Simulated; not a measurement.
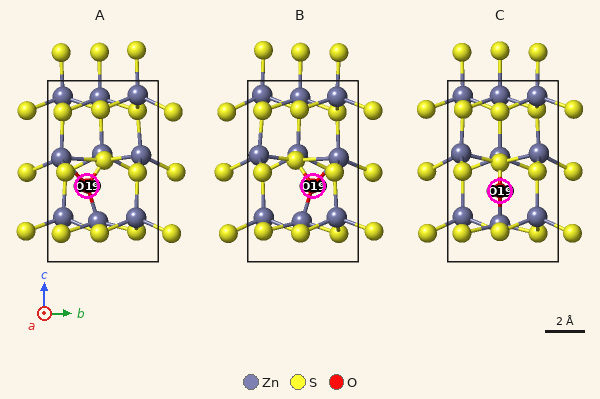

3 geometries from a converged minimum-energy path of a defect cell of composition Zn9S9O (19 atoms in the cell), shuffled. Style: ball-and-stick. Shown: the reduced simulation cell (origin moved), along the a axis. The moving atom is ringed, with any periodic copies. Lengths and directions refer to the drawn axes. Bonds to atoms that aren't drawn are left out.

Computed with DFT PBE, scalar-relativistic, plane waves, PAW. Set-up: plane-wave cutoff 420 eV; k-point mesh 2 × 2 × 2; Gaussian smearing 0.02 eV; 3 movable images; climbing image.

One of them is the converged climbing image. Which?

C. In order along the path, whose images run from 0 to 4: A (image 0, 0.000 eV), C (image 2, +0.111 eV), B (image 4, 0.000 eV). The O atom travels furthest, 1.32 Å from end to end, along [−1 2 0], on a path that bends up to 0.41 Å away from the straight line. At the highest image its nearest neighbour (S) is 1.61 Å away, against 1.66 Å at the start, and the surrounding atoms stand up to 0.19 Å off the mean of their end positions.

Limits of the set-up: the periodic images lie only 6.7 Å apart, so the values are limited by the cell's size.

A run of the PBE path search behind this (19 atoms in its input) needed 3.1 min of wall time on 4 threads of Arm Neoverse V1, with a peak memory of 1.8 GiB. Launch command: `dft run input.yaml --threads 4 --pin off --max-ram 8192MiB --backend cpu --events-out ev --progress --plain --runs-dir out`. The host was shared, so the time is rough. The program was a development build.
